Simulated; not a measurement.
**FeCo: geometry relaxation (part 1 of 3)**

FeCo (Pm-3m, 2 atoms in the cell), computed with DFT r2SCAN, scalar-relativistic, plane waves, PAW, spin-polarised.

The structure was made by swapping elements on the sites of another compound; it need not be a known phase. It belongs to a series of runs on one base structure; here: Sc -> Fe on all its sites, cell and atoms relaxed. Figures and captions count atoms from 1; the log counts them from 0 in places.

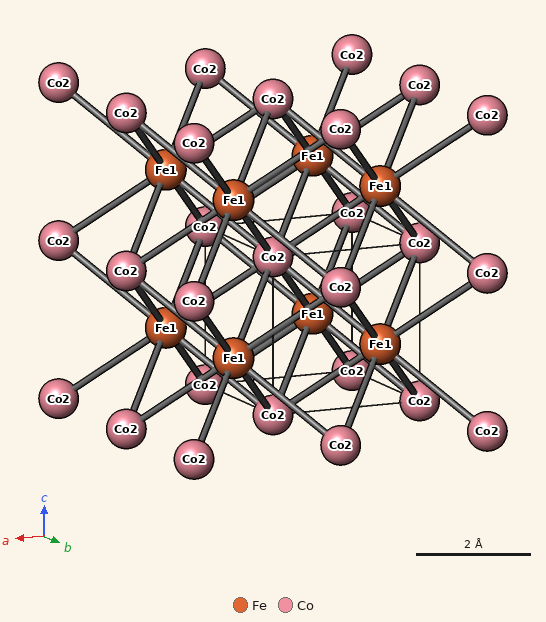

The starting structure (ball-and-stick view of the cell of the calculation, repeated 2 × 2 × 2, seen at an oblique angle; atoms are numbered from 1 in the order of the input). An atom can appear more than once, as a periodic image. Near neighbours in the periodic cell (some may lie outside the picture): Fe has 8 Co at 2.47 Å; Co has 8 Fe at 2.47 Å.

## Input
```yaml
crystal:
  lattice:
    - [2.857655432, 0.0, 0.0]
    - [0.0, 2.857655432, 0.0]
    - [0.0, 0.0, 2.857655432]
  atoms:
    - { symbol: Fe, position: [0.5, 0.5, 0.5], spin: 3.44 }
    - { symbol: Co, position: [0.0, 0.0, 0.0], spin: 2.16 }
basis:
  ecutwfc: 500
kpoints:
  mp_grid: { grid: [14, 14, 14] }
hamiltonian:
  xc: r2scan
scf:
  occupations: { method: gaussian, width: 0.1 }
output:
  forces: true
  stress: true
  eigenvalues: true
  populations: true
magnetization:
  spin_polarized: true
relax:
  adjacent_minimum: "off"
  f_tol: 0.01
  max_steps: 60
  cell: { stress_tol: 0.1 }
```

Launch command:
```bash
dft run input.yaml --threads 1 --pin off --max-ram 2560MiB --backend cpu --events-out ev --progress --plain --runs-dir out
```

## What the program printed
```
Engine: dft, x86_64-unknown-linux-gnu
Pseudopotentials: kind: paw
Pseudopotential: Fe, paw, valence charge 16, recommended cutoff 500 eV (meta_gga), Fe.paw
Pseudopotential: Co, paw, valence charge 17, recommended cutoff 500 eV (meta_gga), Co.paw
Functional definition: r2SCAN
  parameter k0 = 0.174
  parameter k1 = 0.065
  parameter a1 = 4.9479
  exchange = r2scan_x(k0 = k0, k1 = k1, a1 = a1)
  correlation = r2scan_c
Crystal: 2 atoms, lattice volume = 23.336 Å³
Basis set: ecut = 500 eV, 619 PW (Γ), exchange–correlation on 96×96×96 points (64 copies of the dense FFT grid, shifted against one another)
Bands: 24, of which v1, the nominal top of the filled ones, is band 17 counted from 1 (16 counted from 0)
Symmetry: 48 space group operations
Space group: Pm-3m (ITA 221), of the structure as read, at distance tolerance 2.9e-5 Å
Magnetic group: BNS 221.92 (UNI 1594), of the structure as read, at distance tolerance 2.9e-5 Å
k-points: 120 of 2744
Non-local potential: Fe, projectors of the file, l = 0: 3, l = 1: 2, l = 2: 3, l = 3: 1
Non-local potential: Co, projectors of the file, l = 0: 3, l = 1: 2, l = 2: 3, l = 3: 1
PAW form: soft (Blöchl's): semilocal exchange-correlation on the pseudo side does not see the compensation charge
PAW frozen core: Fe, regenerated for the run's functional (the file was generated under x = pbe(κ = 0.804, μ = 0.2195149727645171), c = pbe(β = 0.06672455060314922))
PAW frozen core: Co, regenerated for the run's functional (the file was generated under x = pbe(κ = 0.804, μ = 0.2195149727645171), c = pbe(β = 0.06672455060314922))
PAW one-centre angular grid: Fe, 590 points (default); XC on 160 Gauss nodes
PAW one-centre angular grid: Co, 590 points (default); XC on 160 Gauss nodes
Initial density: superposition of atomic densities (chi_scale 0.1, normalization cell)
Starting moments: Σ|m| = 5.6 μB on 2 of 2 sites
Initial wavefunctions: pseudopotential atomic-orbital guess
Functional: x = r2scan, c = r2scan; τ floored in thin density (d = 2e-4 eV/Å³)
SCF iter   1: F=—  HF=-9616.977060 eV  |F-HF|=—  |Δ(HF+E_count)|=         —  Δρ=8.54e-2 (↑2.89e-2 ↓8.54e-2)  dr2=1.70e0  dr2_τ=1.39e-2  dr2_m=2.61e-1  M=5.106 μB ∫|m|=5.299 μB  β_m=1.00  ethr=3.10e-3  ⟨swp⟩=5.3  Hψ=21459  notcnv=0
Mixer restart at iter 1: flushing history
preconditioner: auto → none  [metal: Δε(μ)=0.004 eV  Ē_g=10.664 eV  σ=0.100 eV  W_gap=0.02  n_scr=6 (ndim 8)  ℏωp=31.7 eV  f_vac=0.000  D(μ)=1.01/eV (n_scr^D=6)  sad-step TF]
SCF iter   2: F=—  HF=-9616.899444 eV  |F-HF|=—  |Δ(HF+E_count)|=   7.76e-2  Δρ=2.93e-2 (↑1.25e-2 ↓2.93e-2)  dr2=2.44e-1  dr2_τ=1.04e-2  dr2_m=2.56e-2  M=4.967 μB ∫|m|=5.406 μB  β_m=1.00  ethr=3.10e-3  ⟨swp⟩=2.9  Hψ=11870  notcnv=0  defer=456  κ⁻¹=1.0e0(r=1)
SCF iter   3: F=—  HF=-9617.340051 eV  |F-HF|=—  |Δ(HF+E_count)|=         —  Δρ=1.04e-2 (↑1.03e-2 ↓1.04e-2)  dr2=2.37e-2  dr2_τ=7.98e-4  dr2_m=4.66e-4  M=4.925 μB ∫|m|=5.453 μB  β_m=1.00  ethr=7.40e-4  ⟨swp⟩=2.6  Hψ=9566  notcnv=0  defer=459
Mixer restart at iter 3: flushing history
SCF iter   4: F=—  HF=-9617.556566 eV  |F-HF|=—  |Δ(HF+E_count)|=   2.17e-1  Δρ=1.12e-2 (↑7.43e-3 ↓1.12e-2)  dr2=2.63e-2  dr2_τ=4.68e-4  dr2_m=1.70e-3  M=4.913 μB ∫|m|=5.439 μB  β_m=1.00  ethr=7.19e-5  ⟨swp⟩=2.2  Hψ=10746  notcnv=0  defer=454  κ⁻¹=1.0e0(r=1)
SCF iter   5: F=—  HF=-9617.627929 eV  |F-HF|=—  |Δ(HF+E_count)|=   7.14e-2  Δρ=8.71e-3 (↑6.39e-3 ↓8.71e-3)  dr2=1.43e-2  dr2_τ=3.94e-4  dr2_m=7.33e-4  M=4.907 μB ∫|m|=5.435 μB  β_m=1.00  ethr=7.19e-5  ⟨swp⟩=1.7  Hψ=6837  notcnv=0  defer=454  κ⁻¹=1.7e-2(r=2)
SCF iter   6: F=—  HF=-9617.833451 eV  |F-HF|=—  |Δ(HF+E_count)|=   2.06e-1  Δρ=4.57e-3 (↑3.01e-3 ↓4.57e-3)  dr2=5.45e-3  dr2_τ=9.78e-5  dr2_m=2.34e-4  M=4.877 μB ∫|m|=5.413 μB  β_m=1.00  ethr=4.34e-5  ⟨swp⟩=2.2  Hψ=11291  notcnv=0  defer=454  κ⁻¹=1.4e-3(r=3)
SCF iter   7: F=—  HF=-9617.877979 eV  |F-HF|=—  |Δ(HF+E_count)|=   4.45e-2  Δρ=2.93e-3 (↑1.27e-3 ↓2.93e-3)  dr2=2.10e-3  dr2_τ=2.49e-5  dr2_m=3.60e-4  M=4.857 μB ∫|m|=5.399 μB  β_m=1.00  ethr=1.65e-5  ⟨swp⟩=2.0  Hψ=11601  notcnv=0  defer=455  κ⁻¹=3.4e-4(r=4)
SCF iter   8: F=—  HF=-9617.881494 eV  |F-HF|=—  |Δ(HF+E_count)|=   3.51e-3  Δρ=8.62e-4 (↑4.85e-4 ↓8.62e-4)  dr2=1.90e-4  dr2_τ=2.21e-6  dr2_m=2.22e-5  M=4.852 μB ∫|m|=5.394 μB  β_m=1.00  ethr=6.36e-6  ⟨swp⟩=2.3  Hψ=8461  notcnv=0  defer=455  κ⁻¹=3.2e-4(r=5)
SCF iter   9: F=—  HF=-9617.882347 eV  |F-HF|=—  |Δ(HF+E_count)|=   8.53e-4  Δρ=1.64e-4 (↑1.53e-4 ↓1.64e-4)  dr2=3.66e-6  dr2_τ=1.42e-7  dr2_m=7.78e-7  M=4.848 μB ∫|m|=5.391 μB  β_m=1.00  ethr=5.75e-7  ⟨swp⟩=2.0  Hψ=9490  notcnv=0  defer=455  κ⁻¹=6.7e-5(r=6)
SCF iter  10: F=—  HF=-9617.882374 eV  |F-HF|=—  |Δ(HF+E_count)|=   2.66e-5  Δρ=1.39e-4 (↑1.00e-4 ↓1.39e-4)  dr2=2.37e-6  dr2_τ=4.95e-8  dr2_m=6.85e-7  M=4.848 μB ∫|m|=5.390 μB  β_m=1.00  ethr=1.11e-8  ⟨swp⟩=2.0  Hψ=9450  notcnv=0  defer=455  κ⁻¹=1.0e-5(r=7)
SCF iter  11: F=—  HF=-9617.882408 eV  |F-HF|=—  |Δ(HF+E_count)|=   3.49e-5  Δρ=6.33e-5 (↑2.41e-5 ↓6.33e-5)  dr2=9.60e-7  dr2_τ=1.08e-8  dr2_m=1.26e-7  M=4.847 μB ∫|m|=5.389 μB  β_m=1.00  ethr=7.17e-9  ⟨swp⟩=2.0  Hψ=9749  notcnv=0  defer=455  κ⁻¹=1.6e-6(r=8)
SCF iter  12: F=—  HF=-9617.882409 eV  |F-HF|=—  |Δ(HF+E_count)|=   7.15e-7  Δρ=1.23e-5 (↑1.05e-5 ↓1.23e-5)  dr2=2.73e-8  dr2_τ=9.19e-10  dr2_m=6.94e-10  M=4.846 μB ∫|m|=5.389 μB  β_m=1.00  ethr=2.91e-9  ⟨swp⟩=2.2  Hψ=9124  notcnv=0  defer=455  κ⁻¹=1.1e-6(r=8)
SCF iter  13: F=—  HF=-9617.882409 eV  |F-HF|=—  |Δ(HF+E_count)|=   8.65e-8  Δρ=5.54e-6 (↑5.13e-6 ↓5.54e-6)  dr2=5.52e-9  dr2_τ=3.44e-10  dr2_m=2.15e-10  M=4.846 μB ∫|m|=5.389 μB  β_m=1.00  ethr=8.28e-11  ⟨swp⟩=2.0  Hψ=9476  notcnv=0  defer=455  κ⁻¹=4.9e-7(r=8)
SCF iter  14: F=-9617.882409 eV  HF=-9617.882409 eV  |F-HF|=4.39e-9  |Δ(HF+E_count)|=   5.65e-8  Δρ=1.71e-6 (↑1.71e-6 ↓1.48e-6)  dr2=8.78e-10  dr2_τ=2.51e-11  dr2_m=1.64e-10  M=4.846 μB ∫|m|=5.389 μB  ethr=1.67e-11  ⟨swp⟩=6.3  Hψ=23265  notcnv=0
SCF 1 converged in 14 iterations: F = -9617.882409 eV  dr2 = 8.78e-10
  greatest PAW one-centre occupation: 1.005 electrons in one spin orbital (limit 2), on the Fe atom at site 0 (counted from 0), in its partial waves of l = 1
relax step   1: F+E_penalty+E_count = -9617.88240928 eV  Δ(F+E_penalty+E_count) = +0.000e0 eV  max|allowed force component| = 1.972e-30 eV/Å  Δτ_max = 0.0000 Å  P = -3.844 GPa  Ω = 23.336 Å³  (14 SCF iters, dr2 threshold 1.00e-7 eV, accepted)
Crystal: 2 atoms, lattice volume = 23.038 Å³
Basis set: ecut = 500 eV, 587 PW (Γ), exchange–correlation on 96×96×96 points (64 copies of the dense FFT grid, shifted against one another)
Initial density: handed on by an earlier stage of this run
Starting moments: Σ|m| = 5.6 μB on 2 of 2 sites; this step starts from the density that it was given
Initial wavefunctions: those handed on with the density
iter 1 solved again at ethr=9.07e-6 eV; its pass at ethr=3.10e-3 eV (dr2=2.99e-3 eV) is discarded
SCF iter   1: F=—  HF=-9617.881755 eV  |F-HF|=—  |Δ(HF+E_count)|=         —  Δρ=2.96e-3 (↑2.96e-3 ↓1.90e-3)  dr2=3.09e-3  dr2_τ=1.97e-3  dr2_m=1.82e-4  M=4.844 μB ∫|m|=5.366 μB  β_m=1.00  ethr=9.07e-6  ⟨swp⟩=1.3  Hψ=27849  notcnv=0
preconditioner: auto → none  [metal: Δε(μ)=0.044 eV  Ē_g=11.112 eV  σ=0.100 eV  W_gap=0.24  n_scr=0 (ndim 8)  ℏωp=31.9 eV  f_vac=0.000  D(μ)=0.63/eV (n_scr^D=6)]
SCF iter   2: F=—  HF=-9617.886674 eV  |F-HF|=—  |Δ(HF+E_count)|=   4.92e-3  Δρ=9.35e-4 (↑9.35e-4 ↓4.22e-4)  dr2=7.35e-5  dr2_τ=1.54e-5  dr2_m=4.87e-5  M=4.842 μB ∫|m|=5.372 μB  β_m=1.00  ethr=9.07e-6  ⟨swp⟩=2.1  Hψ=10715  notcnv=0  κ⁻¹=1.0e0(r=1)
SCF iter   3: F=—  HF=-9617.886954 eV  |F-HF|=—  |Δ(HF+E_count)|=   2.80e-4  Δρ=3.27e-4 (↑3.00e-4 ↓3.27e-4)  dr2=2.22e-5  dr2_τ=1.19e-6  dr2_m=7.93e-7  M=4.841 μB ∫|m|=5.371 μB  β_m=1.00  ethr=2.23e-7  ⟨swp⟩=2.0  Hψ=9541  notcnv=0  κ⁻¹=8.4e-3(r=2)
SCF iter   4: F=—  HF=-9617.887153 eV  |F-HF|=—  |Δ(HF+E_count)|=   1.99e-4  Δρ=2.58e-4 (↑1.71e-4 ↓2.58e-4)  dr2=1.23e-5  dr2_τ=5.28e-7  dr2_m=7.79e-7  M=4.839 μB ∫|m|=5.370 μB  β_m=1.00  ethr=6.73e-8  ⟨swp⟩=2.5  Hψ=8781  notcnv=0  κ⁻¹=4.6e-4(r=3)
SCF iter   5: F=—  HF=-9617.887389 eV  |F-HF|=—  |Δ(HF+E_count)|=   2.36e-4  Δρ=1.97e-4 (↑1.18e-4 ↓1.97e-4)  dr2=1.09e-5  dr2_τ=1.11e-7  dr2_m=5.11e-7  M=4.837 μB ∫|m|=5.369 μB  β_m=1.00  ethr=3.71e-8  ⟨swp⟩=2.0  Hψ=9241  notcnv=0  κ⁻¹=1.3e-4(r=4)
SCF iter   6: F=—  HF=-9617.887460 eV  |F-HF|=—  |Δ(HF+E_count)|=   7.16e-5  Δρ=1.64e-4 (↑1.05e-4 ↓1.64e-4)  dr2=9.08e-6  dr2_τ=6.44e-8  dr2_m=3.04e-7  M=4.836 μB ∫|m|=5.368 μB  β_m=1.00  ethr=3.31e-8  ⟨swp⟩=2.0  Hψ=7085  notcnv=0  κ⁻¹=8.2e-6(r=5)
SCF iter   7: F=—  HF=-9617.887629 eV  |F-HF|=—  |Δ(HF+E_count)|=   1.69e-4  Δρ=7.26e-5 (↑4.77e-5 ↓7.26e-5)  dr2=2.01e-6  dr2_τ=9.52e-9  dr2_m=6.91e-8  M=4.834 μB ∫|m|=5.366 μB  β_m=1.00  ethr=2.75e-8  ⟨swp⟩=2.0  Hψ=9739  notcnv=0  κ⁻¹=3.8e-6(r=6)
SCF iter   8: F=—  HF=-9617.887676 eV  |F-HF|=—  |Δ(HF+E_count)|=   4.65e-5  Δρ=1.34e-5 (↑7.82e-6 ↓1.34e-5)  dr2=3.23e-8  dr2_τ=7.09e-10  dr2_m=1.23e-8  M=4.832 μB ∫|m|=5.365 μB  β_m=1.00  ethr=6.10e-9  ⟨swp⟩=2.0  Hψ=9762  notcnv=0  κ⁻¹=1.3e-6(r=7)
SCF iter   9: F=—  HF=-9617.887679 eV  |F-HF|=—  |Δ(HF+E_count)|=   3.36e-6  Δρ=7.91e-6 (↑5.43e-6 ↓7.91e-6)  dr2=1.31e-8  dr2_τ=1.60e-10  dr2_m=4.58e-9  M=4.832 μB ∫|m|=5.365 μB  β_m=1.00  ethr=9.78e-11  ⟨swp⟩=2.6  Hψ=10200  notcnv=0  κ⁻¹=2.2e-7(r=8)
SCF iter  10: F=—  HF=-9617.887681 eV  |F-HF|=—  |Δ(HF+E_count)|=   1.53e-6  Δρ=6.29e-6 (↑2.64e-6 ↓6.29e-6)  dr2=1.30e-8  dr2_τ=4.90e-11  dr2_m=1.47e-9  M=4.831 μB ∫|m|=5.364 μB  β_m=1.00  ethr=3.97e-11  ⟨swp⟩=3.0  Hψ=12457  notcnv=0  κ⁻¹=5.4e-6(r=8)
SCF iter  11: F=—  HF=-9617.887680 eV  |F-HF|=—  |Δ(HF+E_count)|=   2.49e-8  Δρ=4.51e-6 (↑1.03e-6 ↓4.51e-6)  dr2=5.73e-9  dr2_τ=2.16e-11  dr2_m=8.66e-10  M=4.831 μB ∫|m|=5.364 μB  β_m=1.00  ethr=3.95e-11  ⟨swp⟩=2.2  Hψ=8892  notcnv=0  κ⁻¹=7.5e-6(r=8)
SCF iter  12: F=—  HF=-9617.887681 eV  |F-HF|=—  |Δ(HF+E_count)|=   7.76e-8  Δρ=1.90e-6 (↑7.35e-7 ↓1.90e-6)  dr2=1.34e-9  dr2_τ=5.85e-12  dr2_m=2.13e-10  M=4.831 μB ∫|m|=5.364 μB  β_m=1.00  ethr=1.74e-11  ⟨swp⟩=2.0  Hψ=9744  notcnv=0  κ⁻¹=1.0e-5(r=8)
SCF iter  13: F=-9617.887680 eV  HF=-9617.887681 eV  |F-HF|=1.47e-7  |Δ(HF+E_count)|=   2.78e-8  Δρ=2.46e-5 (↑3.89e-6 ↓2.46e-5)  dr2=1.72e-7  dr2_τ=8.10e-10  dr2_m=2.32e-8  M=4.831 μB ∫|m|=5.364 μB  ethr=4.06e-12  ⟨swp⟩=1.2  Hψ=16367  notcnv=0
the search or the solves at the SCF's close seem to have found levels that the self-consistency loop had missed (the run counts 1). By its estimate they hold under 1e-12 electrons; where the run keeps them, the occupations were computed again with them
SCF 2 converged in 13 iterations: F = -9617.887680 eV  dr2 = 1.72e-7
relax step   2: F+E_penalty+E_count = -9617.88768045 eV  Δ(F+E_penalty+E_count) = -5.271e-3 eV  max|allowed force component| = 1.315e-29 eV/Å  Δτ_max = 0.0000 Å  P = -1.435 GPa  Ω = 23.038 Å³  energy of the carried Pulay correction = +3.388e-4 eV  (13 SCF iters, dr2 threshold 2.00e-7 eV, accepted)
Crystal: 2 atoms, lattice volume = 22.864 Å³
iter 1 solved again at ethr=2.87e-6 eV; its pass at ethr=3.10e-3 eV (dr2=9.48e-4 eV) is discarded
```

Run time: the r2SCAN cell relaxation behind this (2 atoms in its input) took 59 s (wall time) on one thread of virtual AMD Turin (Zen 5), with a peak memory of 0.56 GiB. The host was shared with other jobs. The program was a development build.
